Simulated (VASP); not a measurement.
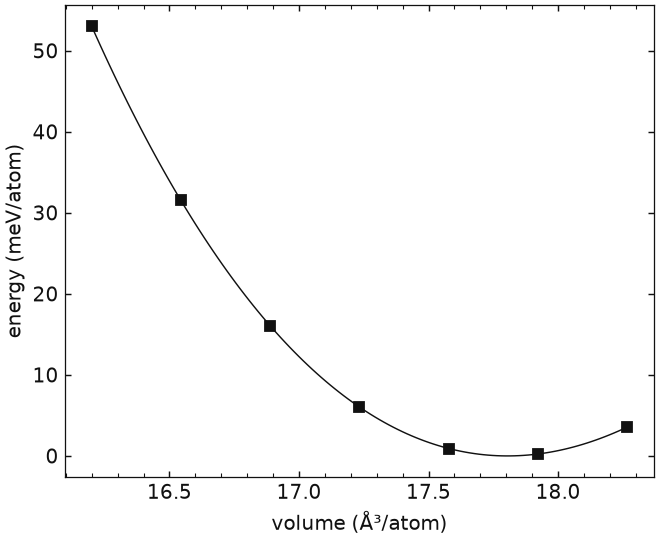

The picture above shows the energy against volume.

Method: plane-wave DFT, no spin polarisation; energies at scaled volumes of the given cell, shape and fractions fixed, counted from the fit's minimum, third-order Birch-Murnaghan fit (VASP 6.6.1). Level: PBE.

**For which of these solids was it computed?**
A. LiBr, Fm-3m (No. 225)
B. ScS, Fm-3m (No. 225)
C. Os, P6_3/mmc (No. 194)
D. YMg, Pm-3m (No. 221)

B, ScS: energy from 0.24 meV/atom to 53.04 meV/atom, V0 17.8 Å³/atom, B0 99.5 GPa. The others give: YMg, energy from 0.32 meV/atom to 19.60 meV/atom, V0 27.48 Å³/atom, B0 42.4 GPa; LiBr, energy from 0.05 meV/atom to 7.99 meV/atom, V0 20.92 Å³/atom, B0 25.7 GPa; Os, energy from 0 meV/atom to 135 meV/atom, V0 14.28 Å³/atom, B0 405 GPa.

For Os, limits of the calculation: the atomic fractions, and in a volume scan the shape, are frozen while scaling, which makes layered, chain and framework solids too stiff.

Wall times with 2 atoms in the input: PBE single point (4 runs), 11 to 37 s each; PBE equation of state (28 runs), 10 s to 3.6 min each. They ran on one MPI rank of various AMD EPYC and Intel Xeon processors. This isn't a like-for-like benchmark. The hosts were shared with other jobs, which can slow a run.
